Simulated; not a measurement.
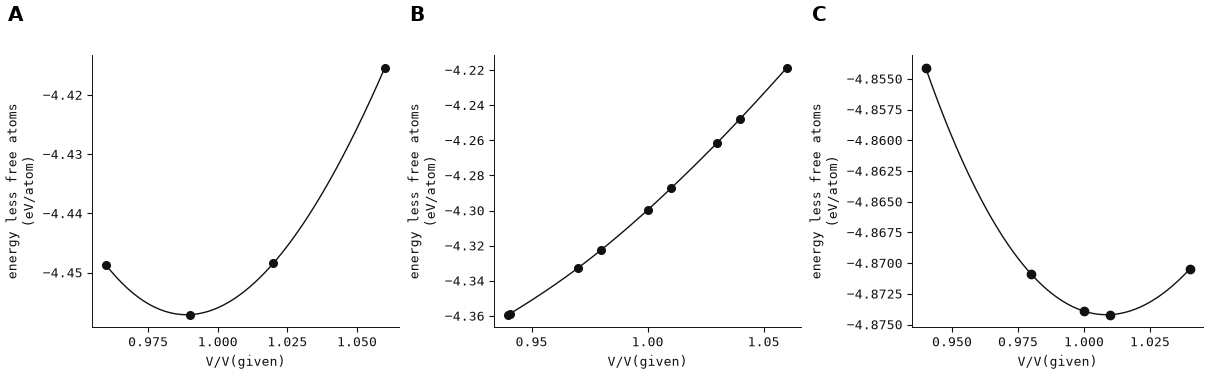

Each panel shows the energy less free atoms against V/V(given) for one of these solids: InP, Fm-3m (No. 225), 23.3 Å³/atom; Pd, Fm-3m (No. 225), 14.7 Å³/atom; Sc, Fm-3m (No. 225), 23.4 Å³/atom.

Computed with an electronic-structure code: periodic Kohn-Sham DFT of a crystal at fixed atoms, scaled to the stated factor times the given cell; pressure positive in compression, energy less spherical unpolarised free atoms. Level: PBEsol.

### Which panel belongs to which solid?

A is Pd (energy less free atoms from −4.4571 eV/atom to −4.4154 eV/atom); B is InP (energy less free atoms from −4.3593 eV/atom to −4.2187 eV/atom); C is Sc (energy less free atoms from −4.8742 eV/atom to −4.8541 eV/atom, V0 23.61 Å³/atom, B0 53.8 GPa).

For InP, limits of the calculation: the volumes run don't bracket the minimum of the energy, so any equilibrium value is extrapolated.

Timing: 17 timed runs behind this needed 2.7 to 25 s of wall time each (median 14 s), on one thread of various Arm Neoverse and Intel Xeon processors. The hosts were shared, and the program was a development build.
